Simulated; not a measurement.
**Ti₆Ge₅: band-structure calculation (part 2 of 2)**

Continued. System: Ti₆Ge₅ (22 atoms in the cell). Method: DFT PBE, scalar-relativistic, plane waves, PAW, no spin polarisation; cutoff 420 eV, 8×8×6 k-mesh, Gaussian smearing of 0.1 eV. The structure derives from a Materials Project entry.

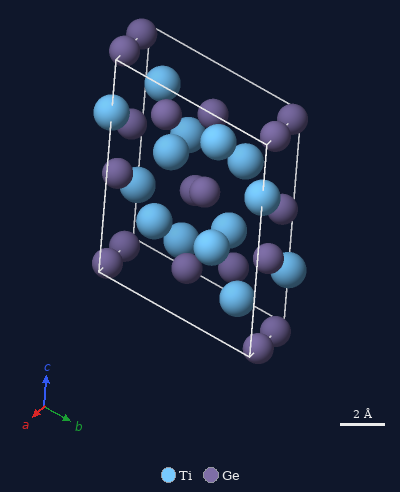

The structure as given in the input (spheres-only view of the reduced cell, seen slightly off an axis).

### Output, continued
```
  k-point 2: bands = ["-43.2732", "-43.2731", "-43.2592", "-43.2592", "-42.8833", "-42.8828", "-42.8767", "-42.8764", "-42.6382", "-42.6381", "-42.5067", "-42.5067", "-19.5900", "-19.5880", "-19.5673", "-19.5672", "-19.5576", "-19.5554", "-19.5169", "-19.5160", "-19.4843", "-19.4822", "-19.4596", "-19.4575", "-19.2765", "-19.2711", "-19.2248", "-19.2117", "-19.2035", "-19.1937", "-19.1799", "-19.1786", "-19.1759", "-19.1722", "-19.1510", "-19.1443", "-19.1319", "-19.1310", "-18.9917", "-18.9897",
      "-18.9634", "-18.9622", "-18.8842", "-18.8836", "-18.8562", "-18.8559", "-18.3664", "-18.3661", "-10.5405", "-10.4262", "-10.4184", "-10.3153", "-10.3087", "-10.2985", "-10.2939", "-10.2865", "-10.2828", "-10.2508", "-10.1597", "-10.1488", "-10.1411", "-10.1242", "-10.1099", "-10.1081", "-10.1059", "-10.1053", "-10.1012", "-10.1006", "-10.0972", "-10.0964", "-10.0962", "-10.0950", "-10.0941", "-10.0834", "-10.0818", "-10.0809", "-10.0786", "-10.0744", "-10.0739", "-10.0724",
      "-10.0715", "-10.0664", "-10.0662", "-10.0642", "-10.0637", "-10.0560", "-10.0550", "-10.0539", "-10.0446", "-10.0430", "-10.0427", "-10.0390", "-10.0386", "-10.0362", "-10.0338", "-10.0327", "-10.0202", "-10.0190", "2.6743", "3.3016", "3.9534", "4.2411", "5.2108", "5.9354", "6.0945", "6.2632", "6.7108", "7.4591", "8.8577", "9.2182", "9.4463", "9.5304", "9.5748", "9.9217", "10.2566", "10.5247", "10.5761", "11.0047", "11.1098", "11.2781",
      "11.3070", "11.4255", "11.5926", "11.7498", "11.7767", "11.8442", "11.9375", "11.9534", "12.0857", "12.1535", "12.3043", "12.5174", "12.6255", "12.7653", "12.7815", "12.9448", "13.1321", "13.1584", "13.2595", "13.4658", "13.6482", "13.7204", "13.9427", "14.0628", "14.1101", "14.3370", "14.4447", "14.5964", "14.7268", "14.7815", "14.8871", "14.9257", "15.1399", "15.2652", "15.4078", "15.5092", "15.5640", "15.6732", "15.7299", "15.7741",
      "15.7970", "15.8155", "15.8900", "16.1012", "16.1856", "16.1880", "16.2642", "16.3306", "16.4082", "16.4855", "16.5142", "16.6276", "16.6426", "16.7408", "16.8157", "16.8570", "16.8894", "16.9158", "17.1650", "17.2840", "17.3573", "17.4126", "17.4605", "17.6433", "17.8436", "17.9805", "18.0968", "18.1544", "18.5223", "18.5745", "18.7176", "18.8005", "18.8906", "18.9422", "19.2419", "19.4054", "19.6576"]
  k-point 113: bands = ["-43.2732", "-43.2731", "-43.2592", "-43.2592", "-42.8833", "-42.8828", "-42.8767", "-42.8763", "-42.6382", "-42.6382", "-42.5067", "-42.5067", "-19.5902", "-19.5882", "-19.5672", "-19.5672", "-19.5575", "-19.5556", "-19.5170", "-19.5166", "-19.4832", "-19.4821", "-19.4594", "-19.4575", "-19.2762", "-19.2717", "-19.2243", "-19.2121", "-19.2034", "-19.1928", "-19.1797", "-19.1790", "-19.1749", "-19.1736", "-19.1514", "-19.1441", "-19.1317", "-19.1310", "-18.9918", "-18.9899",
      "-18.9635", "-18.9622", "-18.8841", "-18.8838", "-18.8563", "-18.8558", "-18.3663", "-18.3663", "-10.5405", "-10.4261", "-10.4184", "-10.3153", "-10.3087", "-10.2985", "-10.2939", "-10.2865", "-10.2828", "-10.2508", "-10.1597", "-10.1488", "-10.1411", "-10.1242", "-10.1098", "-10.1081", "-10.1059", "-10.1054", "-10.1012", "-10.1006", "-10.0970", "-10.0965", "-10.0963", "-10.0950", "-10.0941", "-10.0834", "-10.0816", "-10.0813", "-10.0786", "-10.0739", "-10.0735", "-10.0725",
      "-10.0722", "-10.0663", "-10.0661", "-10.0640", "-10.0638", "-10.0562", "-10.0547", "-10.0542", "-10.0450", "-10.0430", "-10.0429", "-10.0390", "-10.0379", "-10.0366", "-10.0333", "-10.0331", "-10.0196", "-10.0195", "2.9465", "2.9912", "3.9715", "4.1393", "5.2773", "5.9651", "6.1101", "6.3267", "6.7226", "7.4591", "8.8492", "9.0509", "9.4271", "9.4851", "9.6944", "10.0397", "10.2267", "10.3889", "10.6461", "11.0433", "11.1749", "11.2005",
      "11.4063", "11.5323", "11.5841", "11.6329", "11.7923", "11.8398", "11.9318", "11.9777", "12.0558", "12.1500", "12.2397", "12.5935", "12.6394", "12.7252", "12.7352", "12.9691", "13.0512", "13.1281", "13.2713", "13.5129", "13.7792", "13.8438", "13.9201", "14.0009", "14.0736", "14.3454", "14.4668", "14.5444", "14.6372", "14.7227", "14.8276", "14.8955", "15.2099", "15.2937", "15.2997", "15.5229", "15.5582", "15.6852", "15.7539", "15.7686",
      "15.8068", "15.8157", "15.8519", "16.1434", "16.1831", "16.2082", "16.3057", "16.3273", "16.4549", "16.4806", "16.4910", "16.5816", "16.5816", "16.7253", "16.7500", "16.7944", "16.8740", "16.8778", "17.2420", "17.3540", "17.3755", "17.4292", "17.4756", "17.6929", "17.8974", "18.1207", "18.1630", "18.2732", "18.3170", "18.6769", "18.7928", "18.8344", "18.9257", "19.1077", "19.1602", "19.3566", "19.6590"]
--- Löwdin populations: 22 sites ---
  site symbol       q [e]
     0     Ti     11.3956
     1     Ti     11.3956
     2     Ti     11.3957
     3     Ti     11.3957
     4     Ti     11.4661
     5     Ti     11.4661
     6     Ti     11.4661
     7     Ti     11.4661
     8     Ti     11.5302
     9     Ti     11.5302
    10     Ti     11.5302
    11     Ti     11.5302
    12     Ge     14.6033
    13     Ge     14.6033
    14     Ge     14.6032
    15     Ge     14.6032
    16     Ge     14.4623
    17     Ge     14.4623
    18     Ge     14.4622
    19     Ge     14.4622
    20     Ge     14.5010
    21     Ge     14.5010
  spilling = 0.004114 (of n_electrons = 284.000000)
```

### File populations.tsv
```
# site	symbol	l	j	q
# orbitals = lowdin
# n_electrons = 284.000000
# spilling = 0.004114
0	Ti	0_3S	-	1.922708
0	Ti	0_4S	-	0.523418
0	Ti	1_3P	-	5.991221
0	Ti	2_3D	-	2.958212
1	Ti	0_3S	-	1.922708
1	Ti	0_4S	-	0.523418
1	Ti	1_3P	-	5.991221
1	Ti	2_3D	-	2.958212
2	Ti	0_3S	-	1.922693
2	Ti	0_4S	-	0.523396
2	Ti	1_3P	-	5.991216
2	Ti	2_3D	-	2.958381
3	Ti	0_3S	-	1.922693
3	Ti	0_4S	-	0.523396
3	Ti	1_3P	-	5.991216
3	Ti	2_3D	-	2.958381
4	Ti	0_3S	-	1.897166
4	Ti	0_4S	-	0.534584
4	Ti	1_3P	-	5.987826
4	Ti	2_3D	-	3.046491
5	Ti	0_3S	-	1.897166
5	Ti	0_4S	-	0.534584
5	Ti	1_3P	-	5.987826
5	Ti	2_3D	-	3.046491
6	Ti	0_3S	-	1.897166
6	Ti	0_4S	-	0.534619
6	Ti	1_3P	-	5.987825
6	Ti	2_3D	-	3.046451
7	Ti	0_3S	-	1.897166
7	Ti	0_4S	-	0.534619
7	Ti	1_3P	-	5.987825
7	Ti	2_3D	-	3.046451
8	Ti	0_3S	-	1.890162
8	Ti	0_4S	-	0.566661
8	Ti	1_3P	-	5.984922
8	Ti	2_3D	-	3.088492
9	Ti	0_3S	-	1.890162
9	Ti	0_4S	-	0.566661
9	Ti	1_3P	-	5.984922
9	Ti	2_3D	-	3.088492
10	Ti	0_3S	-	1.890162
10	Ti	0_4S	-	0.566661
10	Ti	1_3P	-	5.984922
10	Ti	2_3D	-	3.088492
11	Ti	0_3S	-	1.890162
11	Ti	0_4S	-	0.566661
11	Ti	1_3P	-	5.984922
11	Ti	2_3D	-	3.088492
12	Ge	0_4S	-	1.419991
12	Ge	1_4P	-	3.187244
12	Ge	2_3D	-	9.996061
13	Ge	0_4S	-	1.419991
13	Ge	1_4P	-	3.187244
13	Ge	2_3D	-	9.996061
14	Ge	0_4S	-	1.420082
14	Ge	1_4P	-	3.187043
14	Ge	2_3D	-	9.996063
15	Ge	0_4S	-	1.420082
15	Ge	1_4P	-	3.187043
15	Ge	2_3D	-	9.996063
16	Ge	0_4S	-	1.421884
16	Ge	1_4P	-	3.044782
16	Ge	2_3D	-	9.995631
17	Ge	0_4S	-	1.421884
17	Ge	1_4P	-	3.044782
17	Ge	2_3D	-	9.995631
18	Ge	0_4S	-	1.421824
18	Ge	1_4P	-	3.044764
18	Ge	2_3D	-	9.995630
19	Ge	0_4S	-	1.421824
19	Ge	1_4P	-	3.044764
19	Ge	2_3D	-	9.995630
20	Ge	0_4S	-	1.384054
20	Ge	1_4P	-	3.121022
20	Ge	2_3D	-	9.995925
21	Ge	0_4S	-	1.384054
21	Ge	1_4P	-	3.121022
21	Ge	2_3D	-	9.995925
```

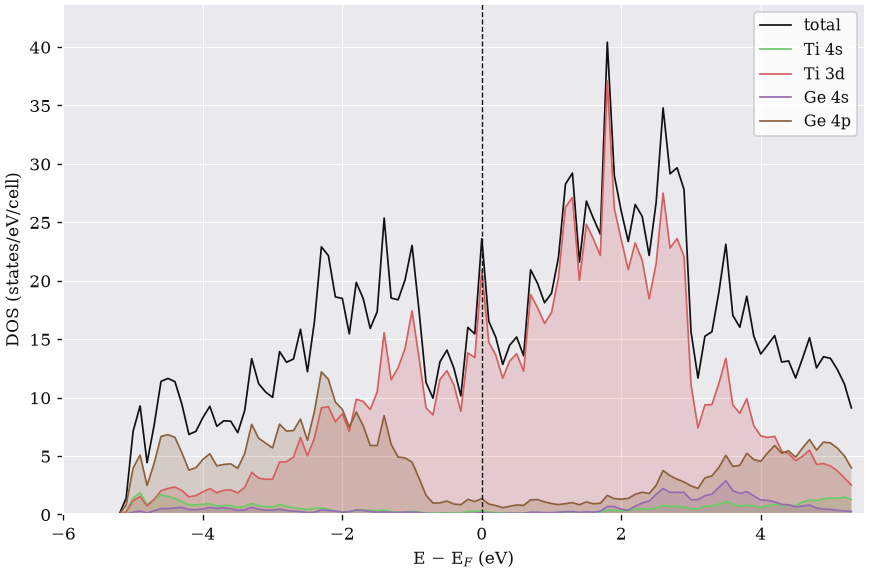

Density of states (projected on Löwdin-orthogonalised atomic shells), with energies from the Fermi level. There are states at the Fermi level: a metal at this level of theory.

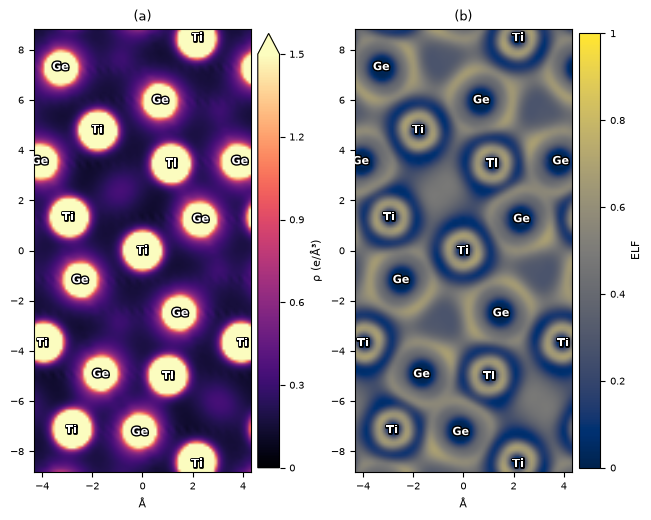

(a) valence charge density (pseudo); (b) ELF on the (001) plane of the conventional cell. The section cuts through Ti and Ge sites. Ti–Ge (2.50 Å): the density is about 0.38 e/Å³ at the midpoint; the ELF is about 0.45 at the midpoint (no localised pair between them). Ti–Ge (2.55 Å): the density is about 0.33 e/Å³ at the midpoint; the ELF is about 0.35 at the midpoint (no shared electron pair). Ti–Ge (2.62 Å): ρ at the midpoint is about 0.28 e/Å³; the ELF is about 0.30 at the midpoint (no localised pair between them). Ti–Ge (2.71 Å): ρ at the midpoint is about 0.27 e/Å³; the ELF is about 0.40 at the midpoint (no shared electron pair). Ti–Ge (2.76 Å): ρ at the midpoint is about 0.23 e/Å³; the ELF is about 0.30 at the midpoint (no localised pair between them). Away from the nuclei the density in this plane falls to 0.12 e/Å³ at its lowest. The strong features right at Ti lie inside the PAW spheres (semicore, d or f shells) and say nothing about bonding. The plotted fields are those of the smooth pseudo-waves, so they aren't physical inside the PAW spheres.

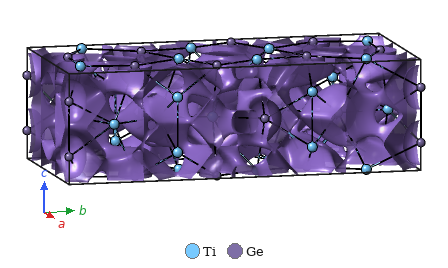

Isosurface of the electron localisation function at 0.4 (purple), seen slightly off an axis. Core shells and regions of very low density are left out. Sticks mark near contacts. The outline is the cell set on symmetry axes. The ELF exceeds this value in one network that runs through the whole crystal, counted in one cell of 44 atoms. Along the contacts the grid gives the following. Ti–Ge (2.50 Å): the ELF is about 0.40 at the midpoint (no localised pair between them). Ge–Ge (2.62 Å): the ELF is about 0.50 at the midpoint (no localised pair between them).

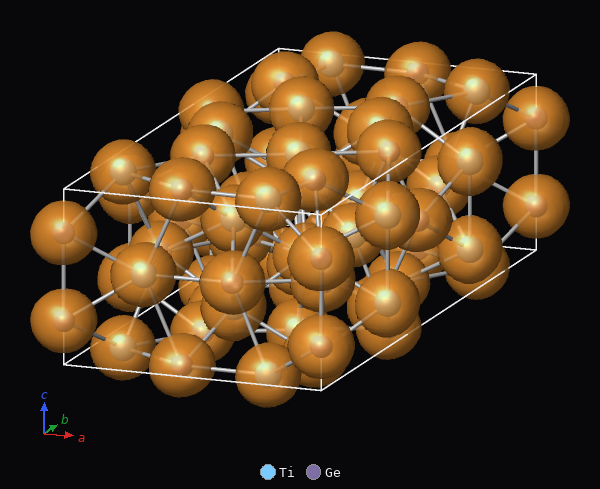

Isosurface of the valence charge density (pseudo) at 0.5 e/Å³ (orange), seen slightly off an axis. Sticks mark near contacts. The outline is the cell set on symmetry axes. At this value the density breaks into separate islands; it holds about 75 % of the electrons treated as valence (semicore included). It is pinched off along the Ti–Ge (2.50 Å), Ge–Ge (2.62 Å), Ti–Ti (2.62 Å) and Ti–Ge (2.55 Å) contacts. On the grid the lowest density along these lines, outside the cores, is 0.38 e/Å³ (Ti–Ge, 2.50 Å), 0.34 e/Å³ (Ge–Ge, 2.62 Å), 0.3 e/Å³ (Ti–Ti, 2.62 Å) and 0.32 e/Å³ (Ti–Ge, 2.55 Å).

This output came from the following input.

### The input
```yaml
crystal:
  lattice:
    - [9.3746398552, -2.6191182571, 0.0052987543]
    - [9.3746398552, 2.6191182571, 0.0052987543]
    - [-3.3898297091, 0.0, 7.2105970752]
  atoms:
    - { symbol: Ti, position: [0.8583006017, 0.8583006017, 0.9708915773] }
    - { symbol: Ti, position: [0.1416993983, 0.1416993983, 0.0291084227] }
    - { symbol: Ti, position: [0.6416318514, 0.6416318514, 0.2542161895] }
    - { symbol: Ti, position: [0.3583681486, 0.3583681486, 0.7457838105] }
    - { symbol: Ti, position: [0.5630681613, 0.5630681613, 0.8051518231] }
    - { symbol: Ti, position: [0.4369318387, 0.4369318387, 0.1948481769] }
    - { symbol: Ti, position: [0.9369145376, 0.9369145376, 0.6789884235] }
    - { symbol: Ti, position: [0.0630854624, 0.0630854624, 0.3210115765] }
    - { symbol: Ti, position: [0.4414457797, 0.9414089479, 0.6914500268] }
    - { symbol: Ti, position: [0.0585910521, 0.5585542203, 0.3085499732] }
    - { symbol: Ti, position: [0.5585542203, 0.0585910521, 0.3085499732] }
    - { symbol: Ti, position: [0.9414089479, 0.4414457797, 0.6914500268] }
    - { symbol: Ge, position: [0.7110356995, 0.7110356995, 0.0103338538] }
    - { symbol: Ge, position: [0.2889643005, 0.2889643005, 0.9896661462] }
    - { symbol: Ge, position: [0.7889424197, 0.7889424197, 0.5881895516] }
    - { symbol: Ge, position: [0.2110575803, 0.2110575803, 0.4118104484] }
    - { symbol: Ge, position: [0.9320740155, 0.9320740155, 0.3342233891] }
    - { symbol: Ge, position: [0.0679259845, 0.0679259845, 0.6657766109] }
    - { symbol: Ge, position: [0.5679401585, 0.5679401585, 0.4701181456] }
    - { symbol: Ge, position: [0.4320598415, 0.4320598415, 0.5298818544] }
    - { symbol: Ge, position: [0.7500400196, 0.2499599804, 0.0] }
    - { symbol: Ge, position: [0.2499599804, 0.7500400196, 0.0] }
basis:
  ecutwfc: 420
kpoints:
  mp_grid: { grid: [8, 8, 6] }
  band_path:
    path:
      - [[0.0, 0.0, 0.0], [-0.27381386, 0.27381386, 0.0]]
      - [[-0.72618614, -0.27381386, 0.0], [-0.5, -0.5, 0.0], [0.0, 0.0, 0.0], [-0.5, -0.5, 0.5], [-0.7499988, -0.2500012, 0.5]]
      - [[-0.2500012, 0.2500012, 0.5], [0.0, 0.0, 0.5], [0.0, 0.0, 0.0]]
      - [[-0.5, 0.0, 0.5], [0.0, 0.0, 0.0], [-0.5, 0.0, 0.0]]
    npoints: 10
hamiltonian:
  xc: pbe
scf:
  occupations: { method: gaussian, width: 0.1 }
  n_extra_bands: 55
output:
  forces: true
  stress: true
  eigenvalues: true
  populations: true
  dos: { projected: true, de: 0.02, nscf_kmesh: { grid: [12, 12, 9] } }
  bader: false
  write_density: true
  write_potential: true
  elf: true
  volumetric_format: npy
```

Launched with:
```bash
dft run input.yaml --threads 4 --pin off --max-ram 10240MiB --backend cpu --events-out ev --progress --plain --runs-dir out
```

### Key numbers

- outcome: converged
- space group (tolerance 0.01 Å): Ibam (72)
- electrons treated: 284
- free energy: −72960.6014 eV
- Fermi energy: 13.923 eV
- gap on the k-point mesh: none (metallic)
- pressure: 0.00 GPa
- largest force (length of the vector): 0.004 eV/Å
- hardware: 4 threads of Arm Neoverse N1, 16 GiB of memory available, shared host
- wall time: 24 min (CPU time 1.6 h)
- peak memory: 8 GiB
